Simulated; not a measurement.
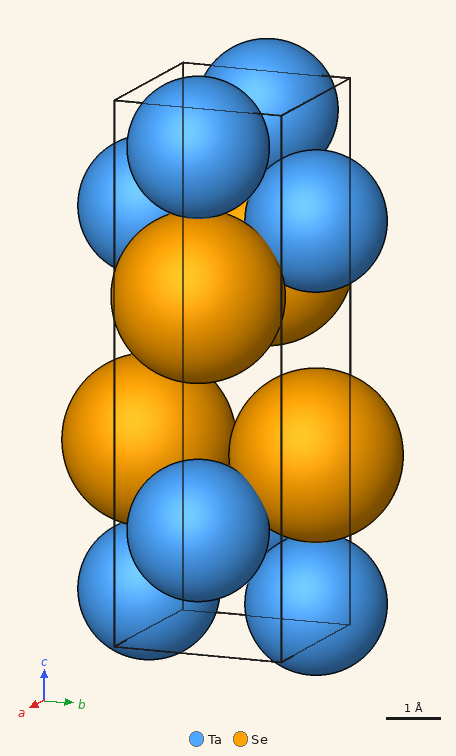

Structure drawing (space-filling), viewed slightly off an axis. The edges of the conventional unit cell are marked.

Ta2Se, space group P4/nmm (No. 129), a = 3.392 Å, b = 3.392 Å, c = 10.536 Å, α = 90.00°, β = 90.00°, γ = 90.00°. Provenance: a structure as deposited in the Crystallography Open Database. Earlier steps of the study, as a rule a relaxation of our own, may have changed the cell and positions, so they can lie some per cent off the listed ones. It was run through an electronic-structure code as a DFT input.

This one geometry was computed with an electronic-structure code (DFT, plane waves, PAW) at four levels of theory: PBE with spin-orbit coupling, PBEsol, r2SCAN and LDA.

Which level gives the highest pressure at this volume, and what does that say about its equilibrium volume?

Answer. Highest: PBE with spin-orbit coupling (0.0 GPa), which points to the largest equilibrium volume. Lowest, with the smallest volume: LDA (-8.8 GPa). Levels within 0.5 GPa of each other can't be told apart.

How does the band gap change with the level of theory?

Answer. All levels give a metal.

Collect the results in a table.

Answer.
| level | cutoff (eV) | k-mesh of the run's cell | gap (eV) | pressure (GPa) | absolute moment (μB/atom) |
| --- | --- | --- | --- | --- | --- |
| PBE with spin-orbit coupling | 420 | 8×8×4 | metal | 0.0 | 0.00 |
| PBEsol | 420 | 8×8×4 | metal | -5.3 | 0.00 |
| r2SCAN | 500 | 8×8×4 | metal | -2.4 | 0.00 |
| LDA | 420 | 8×8×4 | metal | -8.8 | 0.00 |

Gaps are taken on the k-mesh or band path of each run.

Wall time of the runs with 6 atoms in the input: PBEsol single point, 7.7 s; LDA single point, 7.7 s; r2SCAN single point, 47 s; PBE single point with spin-orbit coupling, 1.7 min. They ran on 4 threads of Arm Neoverse V2. Launch command: `dft run input.yaml --threads 4 --pin off --max-ram 7168MiB --backend cpu --events-out ev --progress --plain --runs-dir out`. The times give a sense of scale, and aren't a controlled comparison. The hosts were shared, so the times are rough. The program was a development build.
